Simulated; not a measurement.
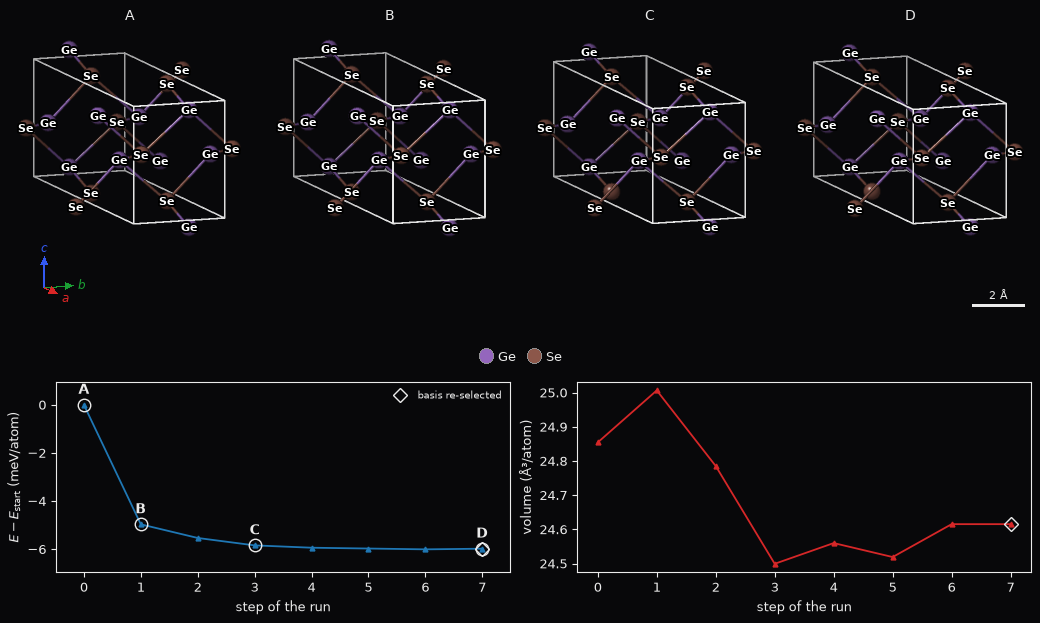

Frames of a relaxation of a crystal of GeSe (set up in Pnma), marked on the history of the run. Style: ball-and-stick. Shown: the cell of the calculation, slightly off an axis.

All numbers below come from an electronic-structure code, DFT PBE, scalar-relativistic, plane waves, PAW. Settings: plane-wave cutoff 420 eV; k-point mesh 4 × 8 × 6; occupations gaussian; smearing width 0.02 eV; no spin polarisation; cell and atoms relaxed; force threshold 0.005 eV/Å; at most 80 steps.

Q: Describe the path.

A: The energy falls by 6.0 meV per atom in 6 accepted moves (7 points after the start). The largest force component goes from 0.22 to 0.0029 eV/Å. Pressure: 1.44 GPa at the start and −0.03 GPa at the end. The SCF was repeated once at an unchanged geometry on a basis and grid sized afresh for the cell, which shifted the energy by less than 0.05 meV per atom at most. The largest moves relative to the cell, 0.082 Å, are those of Se atoms. By element the largest moves are Se 0.082 Å, Ge 0.028 Å. Cell: a 11.256 → 11.194 Å (−0.5 %), b 3.787 → 3.880 Å (+2.4 %), c 4.664 → 4.534 Å (−2.8 %). Volume −1.0 %. Some distances before and after: Ge–Se 2.560 → 2.605 Å, Ge–Se 2.556 → 2.587 Å. The space group stays Pnma (No. 62). Energy changes below include the shifts from bases selected anew. From step 0 to 1: Se atoms move most (0.06 Å), volume +0.6 %, energy −5.0 meV per atom. From step 1 to 3: Ge atoms move most (0.02 Å), volume −2.0 %, energy −0.9 meV per atom. From step 3 to 7: Ge atoms move most (0.02 Å), volume +0.5 %, energy −0.1 meV per atom.

```tsv
step	E − E(0), meV/atom	largest force component, eV/Å	pressure, GPa	volume, Å³/atom	note
0	0.00	0.2170	1.44	24.854	
1	-4.97	0.0320	-0.24	25.007	
2	-5.53	0.0133	-0.05	24.785	
3	-5.84	0.0283	0.11	24.499	
4	-5.94	0.0202	0.05	24.560	
5	-5.97	0.0146	0.03	24.519	
6	-6.01	0.0029	-0.03	24.615	
7	-5.98	0.0029	-0.03	24.615	same geometry, new basis
```

Limits of the set-up: without a dispersion correction the spacing of layers or molecules that only dispersion holds together is unreliable.

Time and hardware: a run of the PBE cell relaxation behind this (8 atoms in its input) needed 4.3 min of wall time on 2 threads of AMD EPYC 7R43 (Zen 3), with a peak memory of 0.96 GiB. Command: `dft run input.yaml --threads 2 --pin off --max-ram 5120MiB --backend cpu --events-out ev --progress --plain --runs-dir out`. The host was shared, and the program was a development build.
